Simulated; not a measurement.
System: a slab cut from SnO (slab content Sn₆O₆), space group P4/nmm (No. 129).

Starting cell:
```
CELL_PARAMETERS angstrom
2.71250 -2.71250 0.00000
2.71250 2.71250 0.00000
0.00000 0.00000 9.51790
ATOMIC_POSITIONS crystal
Sn 0.99989 0.00011 0.00023
Sn 0.00011 0.99989 0.50023
Sn 0.50013 0.49987 0.25677
Sn 0.49987 0.50013 0.75677
O 0.00018 0.49981 0.37850
O 0.99982 0.50019 0.87850
O 0.50019 0.99982 0.37850
O 0.49981 0.00018 0.87850
```

Method: spacing and rumpling of the atomic planes of a slab cut from the relaxed bulk cell along the Miller plane (conventional indices), bottom to top, after all atoms relax, plane waves with PAW datasets, Γ-centred k mesh. Level: PBE with D3(BJ), no spin polarisation.

- space group in which the indices count: 64
- Miller index h: 0
- Miller index k: 0
- Miller index l: 1
- top plane: Sn
- bottom plane: Sn
- planes: 9
- surface cell: (1, 1)
- slab thickness as cut: 11.84 Å
- vacuum: 15 Å
- surface area: 14.71 Å²
- surface a: 3.836 Å
- surface b: 3.836 Å
- surface angle: 90 °
- slab atoms: 12
- wave cutoff: 420 eV
- k mesh: 9×9×1
- occupations: Gaussian
- smearing width: 0.1 eV
- boundary: dipole corrected

What does the calculation give for the spacing change of each pair of planes? The cases: 1–2; 2–3; 3–4; 4–5; 5–6; 6–7; 7–8; 8–9.

The least value, 0.000 Å, is that of 4–5 and 5–6, and the largest, 0.022 Å, that of 3–4 and 6–7. In rising order: 4–5 (0.000), 5–6 (0.000), 2–3 (0.009), 7–8 (0.009), 1–2 (0.011), 8–9 (0.011), 3–4 (0.022), 6–7 (0.022), in Å. The spacing to next, in Å, is 1.170 for 1–2, 1.167 for 2–3, 2.464 for 3–4, 1.159 for 4–5, 1.159 for 5–6, 2.464 for 6–7, 1.167 for 7–8 and 1.170 for 8–9. The content of the two planes is Sn and O2 for 1–2, O2 and Sn for 2–3, Sn and Sn for 3–4, Sn and O2 for 4–5, O2 and Sn for 5–6, Sn and Sn for 6–7, Sn and O2 for 7–8 and O2 and Sn for 8–9.

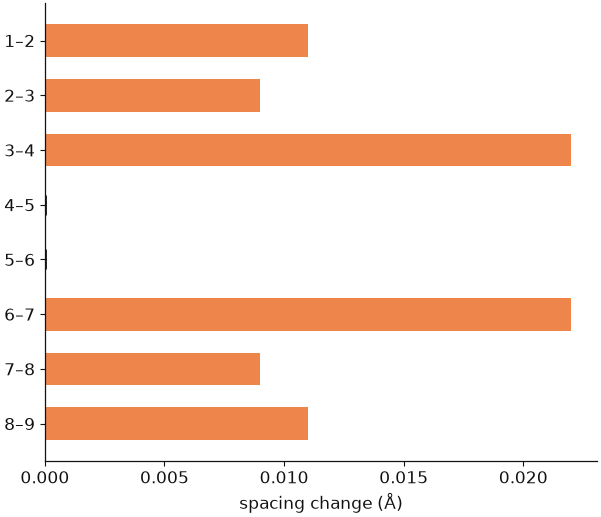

Keep in mind: a crossing between the sampled k points may be missed; odd k mesh can miss points on the zone edge; xc potential rough in thin density.

Wall time of the runs: PBE+D3(BJ) single point (2 runs, 8 to 12 atoms), 34 s to 1.7 min each on one thread of Intel Xeon at 2.7 GHz; PBE+D3(BJ) cell relaxation (8 atoms), 99 s on 4 threads of Intel Xeon Platinum 8259CL (Skylake/Cascade Lake); PBE+D3(BJ) relaxation (12 atoms), 6.1 min on one thread of Intel Xeon at 2.7 GHz. Launch command of the longest: `dft run input.yaml --threads 1 --pin off --max-ram 2560MiB --backend cpu --events-out ev --progress --plain --runs-dir out`. This isn't a like-for-like benchmark. The hosts were shared with other jobs. The program was a development build.
